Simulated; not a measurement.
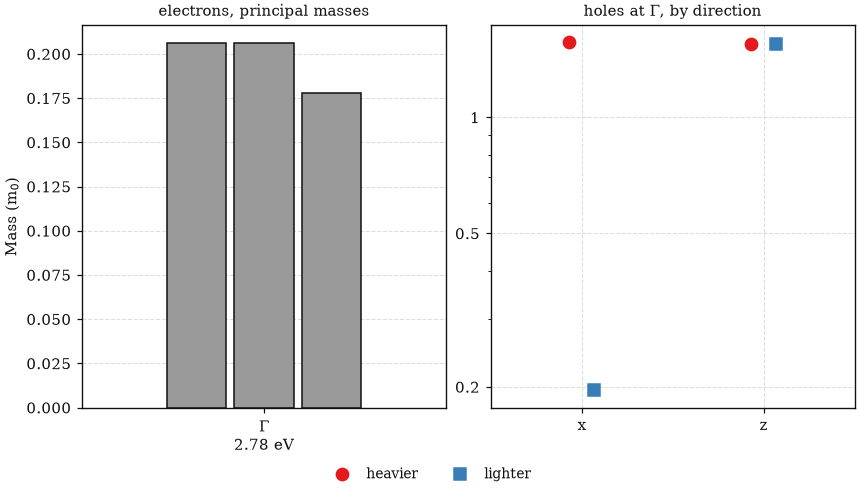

Effective masses at the band extrema of wurtzite ZnS, space group P6_3mc (No. 186), 4 atoms in the cell, in a cell relaxed beforehand (a = 3.806 Å, c = 6.247 Å (hexagonal axes)), in units of the free-electron mass, from finite differences of the levels. Left, the three principal masses of each conduction valley, with its energy above the valence top; right, the masses of the bands that meet at the valence top.

Computed with an electronic-structure code: r2SCAN, built-in PAW set, no spin polarisation, no spin-orbit coupling, 6×6×4 k mesh, 500 eV cutoff.

What are the masses of the lowest valley?

Answer. It lies at Γ, 2.78 eV above the valence top, with one mass of 0.178 and two of 0.206. Its 1 equivalent valley gives a density-of-states mass N^(2/3) (m1 m2 m3)^(1/3) = 0.196.

How do the hole masses depend on direction?

Answer. Along x (in the plane) 1.56 and 0.196; along z (along c) 1.55 and 1.55.

Not shown: a further valence band at Γ, 0.086 eV under the top.

The PAW data sets were made with another functional. LDA, GGA and most meta-GGA functionals understate gaps. The usual form of ZnS is zincblende, though both occur. Without spin-orbit coupling the bands that meet at the top aren't the heavy and light holes of experiment. An understated gap makes light masses too light.

The run behind this (4 atoms in its input) took 10 s of wall time on 2 threads of Arm Neoverse V1, with a peak memory of 0.44 GiB. The command was `dft run input.yaml --threads 2 --pin off --max-ram 6144MiB --backend cpu --events-out ev --progress --plain --runs-dir out`. The host was shared with other jobs. The program was a development build.
